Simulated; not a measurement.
**Nudged elastic band of Al16AgN16 (charge +1) (part 2 of 4)**

Continued. System: Al16AgN16 (defect cell, 33 atoms in the cell, total charge +1). Method: DFT PBE, scalar-relativistic, plane waves, PAW, no spin polarisation; cutoff 420 eV, 2×2×2 k-mesh, Gaussian smearing of 0.02 eV. The structure derives from a Materials Project entry. It belongs to a series of runs on one base structure; here: climbing-image band for the jump of Ag by 3.11 A.

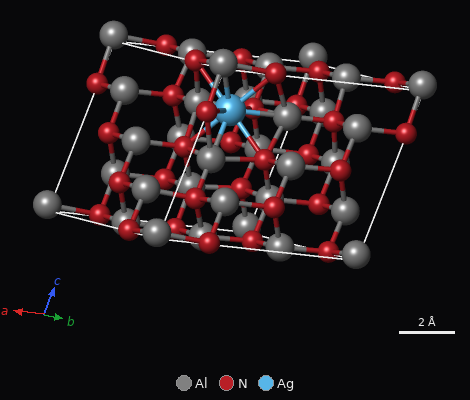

Fig. 1: The structure as given in the input (ball-and-stick view of the cell of the calculation, seen at an oblique angle).

Log, continued
```
NEB iter   5: max|band force component| = 3.391e0 eV/Å  barrier→ = 0.1326 eV  barrier← = 0.1326 eV  Δτ_max = 0.0860 Å  (33 SCF iters)
NEB image 1
SCF 28 converged in 6 iterations: F = -22377.902595 eV  dr2 = 9.47e-9
NEB image 2
SCF 29 converged in 7 iterations: F = -22378.492808 eV  dr2 = 6.32e-9
NEB image 3
SCF 30 converged in 7 iterations: F = -22379.081300 eV  dr2 = 1.70e-8
NEB image 4
SCF 31 converged in 7 iterations: F = -22378.491851 eV  dr2 = 6.34e-9
NEB image 5
SCF 32 converged in 6 iterations: F = -22377.902541 eV  dr2 = 9.75e-9
NEB iter   6: max|band force component| = 7.032e-1 eV/Å  barrier→ = 0.1318 eV  barrier← = 0.1318 eV  Δτ_max = 0.0660 Å  (33 SCF iters)
NEB image 1
SCF 33 converged in 6 iterations: F = -22377.906363 eV  dr2 = 4.75e-9
NEB image 2
SCF 34 converged in 6 iterations: F = -22378.529570 eV  dr2 = 5.69e-8
NEB image 3
SCF 35 converged in 6 iterations: F = -22379.145741 eV  dr2 = 2.66e-8
NEB image 4
SCF 36 converged in 6 iterations: F = -22378.528570 eV  dr2 = 5.68e-8
NEB image 5
SCF 37 converged in 6 iterations: F = -22377.906317 eV  dr2 = 4.76e-9
NEB iter   7: max|band force component| = 4.939e-1 eV/Å  barrier→ = 0.1280 eV  barrier← = 0.1280 eV  CI = image 5  Δτ_max = 0.0237 Å  (30 SCF iters)
NEB image 1
SCF 38 converged in 6 iterations: F = -22377.907923 eV  dr2 = 8.18e-10
NEB image 2
SCF 39 converged in 6 iterations: F = -22378.530625 eV  dr2 = 4.92e-9
NEB image 3
SCF 40 converged in 6 iterations: F = -22379.162402 eV  dr2 = 5.25e-8
NEB image 4
SCF 41 converged in 6 iterations: F = -22378.501874 eV  dr2 = 1.18e-8
NEB image 5
SCF 42 converged in 6 iterations: F = -22377.907126 eV  dr2 = 4.56e-9
NEB iter   8: max|band force component| = 2.387e-1 eV/Å  barrier→ = 0.1272 eV  barrier← = 0.1272 eV  CI = image 5  Δτ_max = 0.0100 Å  (30 SCF iters)
NEB image 1
SCF 43 converged in 6 iterations: F = -22377.908476 eV  dr2 = 1.72e-9
NEB image 2
SCF 44 converged in 6 iterations: F = -22378.537193 eV  dr2 = 4.50e-10
NEB image 3
SCF 45 converged in 6 iterations: F = -22379.170052 eV  dr2 = 5.55e-9
NEB image 4
SCF 46 converged in 6 iterations: F = -22378.498605 eV  dr2 = 1.60e-9
NEB image 5
SCF 47 converged in 6 iterations: F = -22377.907536 eV  dr2 = 1.51e-9
NEB iter   9: max|band force component| = 1.803e-1 eV/Å  barrier→ = 0.1268 eV  barrier← = 0.1268 eV  CI = image 5  Δτ_max = 0.0233 Å  (30 SCF iters)
NEB image 1
SCF 48 converged in 6 iterations: F = -22377.908867 eV  dr2 = 1.17e-9
NEB image 2
SCF 49 converged in 6 iterations: F = -22378.549581 eV  dr2 = 9.17e-10
NEB image 3
SCF 50 converged in 6 iterations: F = -22379.174846 eV  dr2 = 1.10e-8
NEB image 4
SCF 51 converged in 6 iterations: F = -22378.499165 eV  dr2 = 2.39e-10
NEB image 5
SCF 52 converged in 6 iterations: F = -22377.907925 eV  dr2 = 2.18e-9
NEB iter  10: max|band force component| = 1.981e-1 eV/Å  barrier→ = 0.1264 eV  barrier← = 0.1264 eV  CI = image 5  Δτ_max = 0.0116 Å  (30 SCF iters)
NEB image 1
SCF 53 converged in 6 iterations: F = -22377.909215 eV  dr2 = 8.92e-10
NEB image 2
SCF 54 converged in 6 iterations: F = -22378.555835 eV  dr2 = 3.26e-10
NEB image 3
SCF 55 converged in 6 iterations: F = -22379.177985 eV  dr2 = 9.05e-9
NEB image 4
SCF 56 converged in 6 iterations: F = -22378.501660 eV  dr2 = 3.89e-10
NEB image 5
SCF 57 converged in 6 iterations: F = -22377.908371 eV  dr2 = 2.29e-9
NEB iter  11: max|band force component| = 1.919e-1 eV/Å  barrier→ = 0.1260 eV  barrier← = 0.1260 eV  CI = image 5  Δτ_max = 0.0232 Å  (30 SCF iters)
NEB image 1
SCF 58 converged in 6 iterations: F = -22377.909997 eV  dr2 = 5.52e-9
NEB image 2
SCF 59 converged in 6 iterations: F = -22378.568615 eV  dr2 = 1.61e-9
NEB image 3
SCF 60 converged in 6 iterations: F = -22379.183410 eV  dr2 = 1.32e-8
NEB image 4
SCF 61 converged in 6 iterations: F = -22378.506989 eV  dr2 = 2.52e-9
NEB image 5
SCF 62 converged in 6 iterations: F = -22377.908883 eV  dr2 = 3.18e-9
NEB iter  12: max|band force component| = 1.527e-1 eV/Å  barrier→ = 0.1255 eV  barrier← = 0.1255 eV  CI = image 5  Δτ_max = 0.0465 Å  (30 SCF iters)
NEB image 1
SCF 63 converged in 6 iterations: F = -22377.911607 eV  dr2 = 3.33e-8
NEB image 2
SCF 64 converged in 6 iterations: F = -22378.604374 eV  dr2 = 3.83e-8
NEB image 3
SCF 65 converged in 6 iterations: F = -22379.195054 eV  dr2 = 5.65e-8
NEB image 4
SCF 66 converged in 6 iterations: F = -22378.533630 eV  dr2 = 6.29e-9
NEB image 5
SCF 67 converged in 6 iterations: F = -22377.909324 eV  dr2 = 2.98e-9
NEB iter  13: max|band force component| = 1.999e-1 eV/Å  barrier→ = 0.1250 eV  barrier← = 0.1250 eV  CI = image 5  Δτ_max = 0.0465 Å  (30 SCF iters)
NEB image 1
SCF 68 converged in 6 iterations: F = -22377.913366 eV  dr2 = 4.04e-8
NEB image 2
SCF 69 converged in 6 iterations: F = -22378.644147 eV  dr2 = 4.65e-8
NEB image 3
SCF 70 converged in 6 iterations: F = -22379.209723 eV  dr2 = 4.72e-8
NEB image 4
SCF 71 converged in 6 iterations: F = -22378.572433 eV  dr2 = 1.80e-8
NEB image 5
SCF 72 converged in 6 iterations: F = -22377.909669 eV  dr2 = 3.25e-9
NEB iter  14: max|band force component| = 2.653e-1 eV/Å  barrier→ = 0.1247 eV  barrier← = 0.1247 eV  CI = image 5  Δτ_max = 0.0464 Å  (30 SCF iters)
NEB image 1
SCF 73 converged in 6 iterations: F = -22377.916369 eV  dr2 = 7.28e-8
NEB image 2
SCF 74 converged in 6 iterations: F = -22378.683278 eV  dr2 = 4.38e-8
NEB image 3
SCF 75 converged in 6 iterations: F = -22379.228905 eV  dr2 = 8.10e-8
NEB image 4
SCF 76 converged in 6 iterations: F = -22378.631351 eV  dr2 = 1.08e-8
NEB image 5
SCF 77 converged in 6 iterations: F = -22377.909956 eV  dr2 = 4.18e-10
NEB iter  15: max|band force component| = 4.655e-1 eV/Å  barrier→ = 0.1244 eV  barrier← = 0.1244 eV  CI = image 5  Δτ_max = 0.0464 Å  (30 SCF iters)
NEB image 1
SCF 78 converged in 6 iterations: F = -22377.923757 eV  dr2 = 8.19e-8
NEB image 2
SCF 79 converged in 6 iterations: F = -22378.731836 eV  dr2 = 3.83e-8
NEB image 3
SCF 80 converged in 6 iterations: F = -22379.253876 eV  dr2 = 8.04e-8
NEB image 4
SCF 81 converged in 6 iterations: F = -22378.690987 eV  dr2 = 1.92e-8
NEB image 5
SCF 82 converged in 6 iterations: F = -22377.910119 eV  dr2 = 6.65e-10
NEB iter  16: max|band force component| = 5.589e-1 eV/Å  barrier→ = 0.1242 eV  barrier← = 0.1242 eV  CI = image 5  Δτ_max = 0.0928 Å  (30 SCF iters)
NEB image 1
SCF 83 converged in 7 iterations: F = -22377.945311 eV  dr2 = 1.47e-8
NEB image 2
SCF 84 converged in 7 iterations: F = -22378.830746 eV  dr2 = 1.01e-8
NEB image 3
SCF 85 converged in 6 iterations: F = -22379.312388 eV  dr2 = 8.48e-8
NEB image 4
SCF 86 converged in 7 iterations: F = -22378.825004 eV  dr2 = 8.02e-9
NEB image 5
SCF 87 converged in 6 iterations: F = -22377.910252 eV  dr2 = 3.38e-10
NEB iter  17: max|band force component| = 6.799e-1 eV/Å  barrier→ = 0.1241 eV  barrier← = 0.1241 eV  CI = image 5  Δτ_max = 0.1851 Å  (33 SCF iters)
NEB image 1
SCF 88 converged in 7 iterations: F = -22378.018033 eV  dr2 = 4.65e-8
NEB image 2
SCF 89 converged in 7 iterations: F = -22379.006653 eV  dr2 = 3.79e-8
NEB image 3
SCF 90 converged in 7 iterations: F = -22379.319277 eV  dr2 = 7.03e-8
NEB image 4
SCF 91 converged in 7 iterations: F = -22379.015178 eV  dr2 = 2.23e-8
NEB image 5
SCF 92 converged in 6 iterations: F = -22377.910394 eV  dr2 = 3.06e-10
NEB iter  18: max|band force component| = 4.300e-1 eV/Å  barrier→ = 0.1240 eV  barrier← = 0.1240 eV  CI = image 5  Δτ_max = 0.1806 Å  (34 SCF iters)
NEB image 1
SCF 93 converged in 7 iterations: F = -22378.154875 eV  dr2 = 2.30e-8
NEB image 2
SCF 94 converged in 7 iterations: F = -22379.089952 eV  dr2 = 4.30e-8
NEB image 3
SCF 95 converged in 7 iterations: F = -22379.216531 eV  dr2 = 1.11e-8
NEB image 4
SCF 96 converged in 6 iterations: F = -22379.066148 eV  dr2 = 3.79e-8
NEB image 5
SCF 97 converged in 6 iterations: F = -22377.910569 eV  dr2 = 3.44e-10
NEB iter  19: max|band force component| = 6.529e-1 eV/Å  barrier→ = 0.1238 eV  barrier← = 0.1238 eV  CI = image 5  Δτ_max = 0.0924 Å  (33 SCF iters)
NEB image 1
SCF 98 converged in 7 iterations: F = -22378.317534 eV  dr2 = 1.14e-8
NEB image 2
SCF 99 converged in 7 iterations: F = -22379.096689 eV  dr2 = 1.64e-8
NEB image 3
SCF 100 converged in 7 iterations: F = -22379.154069 eV  dr2 = 2.13e-8
NEB image 4
SCF 101 converged in 6 iterations: F = -22379.044854 eV  dr2 = 1.36e-8
NEB image 5
SCF 102 converged in 6 iterations: F = -22377.910858 eV  dr2 = 2.47e-10
NEB iter  20: max|band force component| = 1.525e0 eV/Å  barrier→ = 0.1235 eV  barrier← = 0.1235 eV  CI = image 5  Δτ_max = 0.0923 Å  (33 SCF iters)
NEB image 1
SCF 103 converged in 7 iterations: F = -22378.445070 eV  dr2 = 1.19e-8
NEB image 2
SCF 104 converged in 7 iterations: F = -22379.102695 eV  dr2 = 1.40e-8
NEB image 3
SCF 105 converged in 7 iterations: F = -22379.126359 eV  dr2 = 2.57e-8
NEB image 4
SCF 106 converged in 6 iterations: F = -22379.076822 eV  dr2 = 1.90e-8
NEB image 5
SCF 107 converged in 6 iterations: F = -22377.911410 eV  dr2 = 1.54e-9
NEB iter  21: max|band force component| = 1.454e0 eV/Å  barrier→ = 0.1229 eV  barrier← = 0.1229 eV  CI = image 5  Δτ_max = 0.1866 Å  (33 SCF iters)
NEB image 1
SCF 108 converged in 7 iterations: F = -22378.486009 eV  dr2 = 8.41e-9
NEB image 2
SCF 109 converged in 7 iterations: F = -22379.134203 eV  dr2 = 2.88e-8
NEB image 3
SCF 110 converged in 8 iterations: F = -22379.138668 eV  dr2 = 4.04e-9
NEB image 4
SCF 111 converged in 7 iterations: F = -22379.145885 eV  dr2 = 1.11e-8
NEB image 5
SCF 112 converged in 6 iterations: F = -22377.912585 eV  dr2 = 4.87e-9
NEB iter  22: max|band force component| = 1.099e0 eV/Å  barrier→ = 0.1218 eV  barrier← = 0.1218 eV  CI = image 5  Δτ_max = 0.1871 Å  (35 SCF iters)
NEB image 1
SCF 113 converged in 7 iterations: F = -22378.537270 eV  dr2 = 2.80e-8
NEB image 2
SCF 114 converged in 7 iterations: F = -22379.135949 eV  dr2 = 5.75e-8
NEB image 3
SCF 115 converged in 8 iterations: F = -22379.746313 eV  dr2 = 4.78e-9
NEB image 4
SCF 116 converged in 7 iterations: F = -22379.202947 eV  dr2 = 3.14e-8
NEB image 5
SCF 117 converged in 6 iterations: F = -22377.914538 eV  dr2 = 9.21e-9
NEB iter  23: max|band force component| = 9.127e-1 eV/Å  barrier→ = 0.1198 eV  barrier← = 0.1198 eV  CI = image 5  Δτ_max = 0.1873 Å  (35 SCF iters)
NEB image 1
SCF 118 converged in 6 iterations: F = -22378.715575 eV  dr2 = 4.44e-8
NEB image 2
SCF 119 converged in 7 iterations: F = -22379.152786 eV  dr2 = 2.01e-8
NEB image 3
SCF 120 converged in 8 iterations: F = -22379.852569 eV  dr2 = 3.73e-9
NEB image 4
SCF 121 converged in 7 iterations: F = -22379.197003 eV  dr2 = 4.16e-8
NEB image 5
SCF 122 converged in 6 iterations: F = -22377.917195 eV  dr2 = 3.34e-8
NEB iter  24: max|band force component| = 1.243e0 eV/Å  barrier→ = 0.1172 eV  barrier← = 0.1172 eV  CI = image 5  Δτ_max = 0.0932 Å  (34 SCF iters)
NEB image 1
SCF 123 converged in 7 iterations: F = -22378.887241 eV  dr2 = 1.70e-8
NEB image 2
SCF 124 converged in 6 iterations: F = -22379.166794 eV  dr2 = 7.74e-9
NEB image 3
SCF 125 converged in 8 iterations: F = -22380.435012 eV  dr2 = 9.33e-8
NEB image 4
SCF 126 converged in 7 iterations: F = -22379.146392 eV  dr2 = 2.87e-8
NEB image 5
SCF 127 converged in 6 iterations: F = -22377.920201 eV  dr2 = 2.04e-8
NEB iter  25: max|band force component| = 1.176e0 eV/Å  barrier→ = 0.1142 eV  barrier← = 0.1142 eV  CI = image 5  Δτ_max = 0.1844 Å  (34 SCF iters)
NEB image 1
SCF 128 converged in 7 iterations: F = -22378.981870 eV  dr2 = 2.41e-8
NEB image 2
SCF 129 converged in 7 iterations: F = -22379.205065 eV  dr2 = 1.34e-8
NEB image 3
SCF 130 converged in 8 iterations: F = -22380.534751 eV  dr2 = 7.90e-8
NEB image 4
SCF 131 converged in 6 iterations: F = -22379.193554 eV  dr2 = 9.53e-8
NEB image 5
SCF 132 converged in 6 iterations: F = -22377.922210 eV  dr2 = 1.94e-8
NEB iter  26: max|band force component| = 6.002e-1 eV/Å  barrier→ = 0.1121 eV  barrier← = 0.1121 eV  CI = image 5  Δτ_max = 0.1715 Å  (34 SCF iters)
NEB image 1
SCF 133 converged in 7 iterations: F = -22379.031745 eV  dr2 = 6.48e-8
NEB image 2
SCF 134 converged in 7 iterations: F = -22379.220143 eV  dr2 = 6.12e-9
NEB image 3
SCF 135 converged in 8 iterations: F = -22380.654051 eV  dr2 = 2.77e-8
NEB image 4
SCF 136 converged in 6 iterations: F = -22379.135959 eV  dr2 = 9.77e-8
NEB image 5
SCF 137 converged in 6 iterations: F = -22377.923606 eV  dr2 = 1.23e-8
NEB iter  27: max|band force component| = 1.052e0 eV/Å  barrier→ = 0.1107 eV  barrier← = 0.1107 eV  CI = image 5  Δτ_max = 0.0867 Å  (34 SCF iters)
NEB image 1
SCF 138 converged in 7 iterations: F = -22379.163866 eV  dr2 = 1.21e-8
NEB image 2
SCF 139 converged in 6 iterations: F = -22379.213110 eV  dr2 = 9.23e-8
NEB image 3
SCF 140 converged in 7 iterations: F = -22380.713348 eV  dr2 = 5.25e-8
NEB image 4
SCF 141 converged in 6 iterations: F = -22379.118683 eV  dr2 = 5.94e-8
NEB image 5
SCF 142 converged in 6 iterations: F = -22377.924269 eV  dr2 = 4.45e-9
NEB iter  28: max|band force component| = 3.543e-1 eV/Å  barrier→ = 0.1101 eV  barrier← = 0.1101 eV  CI = image 5  Δτ_max = 0.0548 Å  (32 SCF iters)
NEB image 1
SCF 143 converged in 7 iterations: F = -22379.203766 eV  dr2 = 8.32e-9
NEB image 2
SCF 144 converged in 6 iterations: F = -22379.209258 eV  dr2 = 9.82e-9
NEB image 3
SCF 145 converged in 7 iterations: F = -22380.681669 eV  dr2 = 1.92e-8
NEB image 4
SCF 146 converged in 6 iterations: F = -22379.127629 eV  dr2 = 4.68e-9
NEB image 5
SCF 147 converged in 6 iterations: F = -22377.924501 eV  dr2 = 1.79e-9
NEB iter  29: max|band force component| = 2.423e-1 eV/Å  barrier→ = 0.1099 eV  barrier← = 0.1099 eV  CI = image 5  Δτ_max = 0.1243 Å  (32 SCF iters)
NEB image 1
SCF 148 converged in 7 iterations: F = -22379.194911 eV  dr2 = 7.09e-9
NEB image 2
SCF 149 converged in 6 iterations: F = -22379.184345 eV  dr2 = 6.71e-8
NEB image 3
SCF 150 converged in 8 iterations: F = -22380.555856 eV  dr2 = 1.97e-8
NEB image 4
SCF 151 converged in 6 iterations: F = -22379.140514 eV  dr2 = 7.09e-9
NEB image 5
SCF 152 converged in 6 iterations: F = -22377.924567 eV  dr2 = 3.68e-10
NEB iter  30: max|band force component| = 1.843e-1 eV/Å  barrier→ = 0.1098 eV  barrier← = 0.1098 eV  CI = image 5  Δτ_max = 0.0448 Å  (33 SCF iters)
NEB image 1
SCF 153 converged in 6 iterations: F = -22379.189159 eV  dr2 = 2.83e-8
NEB image 2
SCF 154 converged in 6 iterations: F = -22379.203356 eV  dr2 = 5.57e-8
NEB image 3
SCF 155 converged in 7 iterations: F = -22380.509436 eV  dr2 = 1.98e-8
NEB image 4
SCF 156 converged in 6 iterations: F = -22379.161190 eV  dr2 = 5.53e-9
NEB image 5
SCF 157 converged in 6 iterations: F = -22377.924595 eV  dr2 = 4.61e-10
NEB iter  31: max|band force component| = 8.348e-2 eV/Å  barrier→ = 0.1098 eV  barrier← = 0.1098 eV  CI = image 5  Δτ_max = 0.0541 Å  (31 SCF iters)
NEB image 1
SCF 158 converged in 6 iterations: F = -22379.203534 eV  dr2 = 1.72e-8
NEB image 2
SCF 159 converged in 6 iterations: F = -22379.206662 eV  dr2 = 2.90e-10
NEB image 3
SCF 160 converged in 7 iterations: F = -22380.587371 eV  dr2 = 2.01e-8
NEB image 4
SCF 161 converged in 6 iterations: F = -22379.150082 eV  dr2 = 3.74e-9
NEB image 5
SCF 162 converged in 6 iterations: F = -22377.924631 eV  dr2 = 5.69e-10
NEB iter  32: max|band force component| = 6.570e-2 eV/Å  barrier→ = 0.1097 eV  barrier← = 0.1097 eV  CI = image 5  Δτ_max = 0.0595 Å  (31 SCF iters)
NEB image 1
SCF 163 converged in 6 iterations: F = -22379.197837 eV  dr2 = 1.09e-8
NEB image 2
SCF 164 converged in 6 iterations: F = -22379.202455 eV  dr2 = 2.37e-9
NEB image 3
SCF 165 converged in 7 iterations: F = -22380.503245 eV  dr2 = 3.36e-8
NEB image 4
SCF 166 converged in 6 iterations: F = -22379.161224 eV  dr2 = 4.74e-9
NEB image 5
SCF 167 converged in 6 iterations: F = -22377.924704 eV  dr2 = 4.80e-10
NEB iter  33: max|band force component| = 5.746e-2 eV/Å  barrier→ = 0.1096 eV  barrier← = 0.1096 eV  CI = image 5  Δτ_max = 0.0310 Å  (31 SCF iters)
NEB image 1
preconditioner: auto → Resta (q_TF=auto, 2.368 Å⁻¹)  ε∞=4.4  [insulator: Δε(μ)=2.966 eV  Ē_g=12.897 eV  σ=0.020 eV  W_gap=1.00  n_scr=78 (ndim 8)  ℏωp=23.6 eV  f_vac=0.000  D(μ)=0.00/eV (n_scr^D=0)  ε∞_Penn≈4.4]
SCF 168 converged in 6 iterations: F = -22379.197458 eV  dr2 = 2.62e-10
NEB image 2
SCF 169 converged in 6 iterations: F = -22379.202192 eV  dr2 = 1.57e-10
NEB image 3
preconditioner: auto → Resta (q_TF=auto, 2.368 Å⁻¹)  ε∞=4.4  [insulator: Δε(μ)=2.952 eV  Ē_g=12.855 eV  σ=0.020 eV  W_gap=1.00  n_scr=78 (ndim 8)  ℏωp=23.6 eV  f_vac=0.000  D(μ)=0.00/eV (n_scr^D=0)  ε∞_Penn≈4.4]
SCF 170 converged in 7 iterations: F = -22380.454477 eV  dr2 = 8.89e-9
NEB image 4
preconditioner: auto → Resta (q_TF=auto, 2.368 Å⁻¹)  ε∞=4.4  [insulator: Δε(μ)=2.836 eV  Ē_g=12.858 eV  σ=0.020 eV  W_gap=1.00  n_scr=78 (ndim 8)  ℏωp=23.6 eV  f_vac=0.000  D(μ)=0.00/eV (n_scr^D=0)  ε∞_Penn≈4.4]
SCF 171 converged in 6 iterations: F = -22379.164149 eV  dr2 = 5.96e-10
NEB image 5
iter 1 solved again at ethr=1.71e-7 eV; its pass at ethr=3.10e-3 eV (dr2=2.50e-4 eV) is discarded
SCF iter   1: F=—  HF=-22377.925002 eV  |F-HF|=—  |Δ(HF+E_count)|=         —  Δρ=2.53e-4  dr2=2.66e-4  ethr=1.71e-7  ⟨swp⟩=2.8  Hψ=1332  notcnv=0  defer=1
preconditioner: auto → Resta (q_TF=auto, 2.368 Å⁻¹)  ε∞=4.4  [insulator: Δε(μ)=3.212 eV  Ē_g=12.869 eV  σ=0.020 eV  W_gap=1.00  n_scr=78 (ndim 8)  ℏωp=23.6 eV  f_vac=0.000  D(μ)=0.00/eV (n_scr^D=0)  ε∞_Penn≈4.4]
SCF iter   2: F=—  HF=-22377.924931 eV  |F-HF|=—  |Δ(HF+E_count)|=   7.06e-5  Δρ=1.21e-4  dr2=6.70e-5  ethr=1.71e-7  ⟨swp⟩=2.8  Hψ=713  notcnv=0
SCF iter   3: F=—  HF=-22377.924844 eV  |F-HF|=—  |Δ(HF+E_count)|=   8.78e-5  Δρ=2.02e-5  dr2=1.44e-6  ethr=4.59e-8  ⟨swp⟩=2.0  Hψ=636  notcnv=0
iter 4 did not close the SCF: its close was put off for the readings that it lacked (scf_convergence_deferred on its scf_iter line)
SCF iter   4: F=-22377.924843 eV  HF=-22377.924843 eV  |F-HF|=3.54e-8  |Δ(HF+E_count)|=   1.49e-7  Δρ=3.98e-6  dr2=7.75e-8  ethr=9.89e-10  ⟨swp⟩=2.5  Hψ=713  notcnv=0
iter 5 did not close the SCF: its close was put off for the readings that it lacked (scf_convergence_deferred on its scf_iter line)
SCF iter   5: F=-22377.924843 eV  HF=-22377.924843 eV  |F-HF|=8.43e-9  |Δ(HF+E_count)|=   4.35e-9  Δρ=1.93e-6  dr2=1.11e-8  ethr=5.31e-11  ⟨swp⟩=2.0  Hψ=716  notcnv=0
SCF iter   6: F=-22377.924843 eV  HF=-22377.924843 eV  |F-HF|=4.77e-10  |Δ(HF+E_count)|=   2.54e-9  Δρ=5.13e-7  dr2=8.31e-10  ethr=7.59e-12  ⟨swp⟩=1.0  Hψ=1156  notcnv=0
SCF 172 converged in 6 iterations: F = -22377.924843 eV  dr2 = 8.31e-10
NEB image 1
NSCF: frozen V_eff on 4 k-points
NEB image 2
NSCF: frozen V_eff on 4 k-points
NEB image 3
NSCF: frozen V_eff on 4 k-points
NEB image 4
NSCF: frozen V_eff on 4 k-points
NEB image 5
NSCF: frozen V_eff on 4 k-points
the band table was solved once a step of the walk had ended and its energy, with any forces and stress, was formed, with the checks that follow a solve (1959 applications of the Hamiltonian). They found nothing against the state; the energy, forces and stress were not computed again (output.eigenvalues in the input reference)
NEB iter  34: max|band force component| = 4.080e-2 eV/Å  barrier→ = 0.1095 eV  barrier← = 0.1095 eV  CI = image 5  Δτ_max = 0.0000 Å  (31 SCF iters)
```
